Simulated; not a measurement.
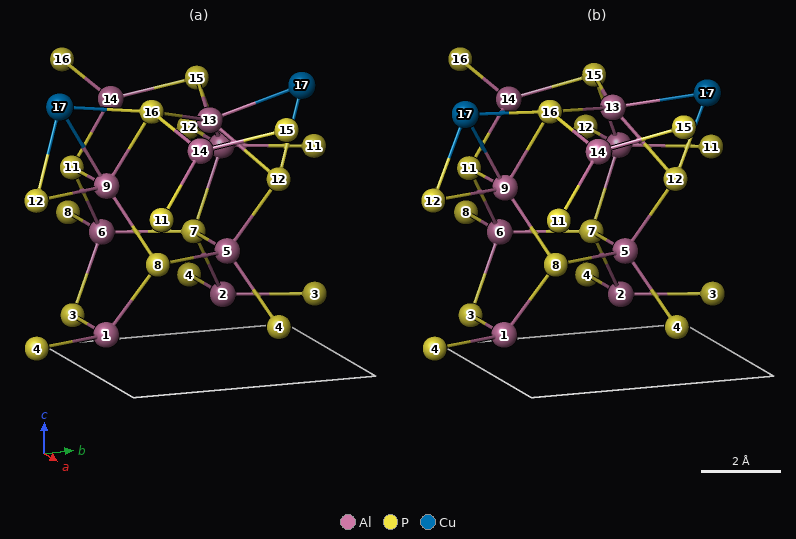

The structure of a slab of composition Al$_{8}$CuP$_{8}$ (cut from the P6_3mc phase) before (left) and after (right) a constrained relaxation, at one scale.

Style: ball-and-stick. Shown: the cell of the calculation, outlined in the plane, without the vacuum (origin shifted), slightly off an axis.

Case: Cu put at a bridge Al-P site. The slab is the (1 1 0) face of AlP with Cu on it. 8 atoms are held fixed.

All numbers below come from DFT PBE+D3(BJ), scalar-relativistic, plane waves, PAW. Set-up: plane-wave cutoff 420 eV; k-point mesh 4 × 4 × 1; occupations gaussian; smearing width 0.05 eV; collinear spin; dipole correction; atoms relaxed in a fixed cell; force threshold 0.03 eV/Å; at most 70 steps.

### Summarise the run.

The run was cut off at its time limit before it had confirmed the relaxation, so the last structure need not be the relaxed one. Over 3 geometry steps the energy falls by 0.198 eV per cell of the calculation. The largest force component goes from 0.68 to 0.14 eV/Å. The largest move is that of an Al atom, 0.36 Å at 21° to the normal (+c side). Largest moves by element: Al 0.36 Å, Cu 0.33 Å, P 0.08 Å. The cell doesn't change. Some distances before and after: Cu–P 2.403 → 2.246 Å, Cu–P 2.497 → 2.359 Å, Al–P 2.329 → 2.439 Å, Al–Cu 2.645 → 2.567 Å. Among the angles between lasting bonds that change: P–Al–Cu 84.3° → 96.9°, P–Cu–P 101.8° → 112.3°, Al–Cu–P 155.8° → 165.4°. The program noted that the starting moments weren't kept. The run took 18 min on 2 threads of Intel(R) Xeon(R) Processor @ 2.70GHz, with other jobs on the host, peak memory 1.9 GiB.

Limits of the set-up: the periodic images lie only 6.3 Å apart, so the values are limited by the cell's size.
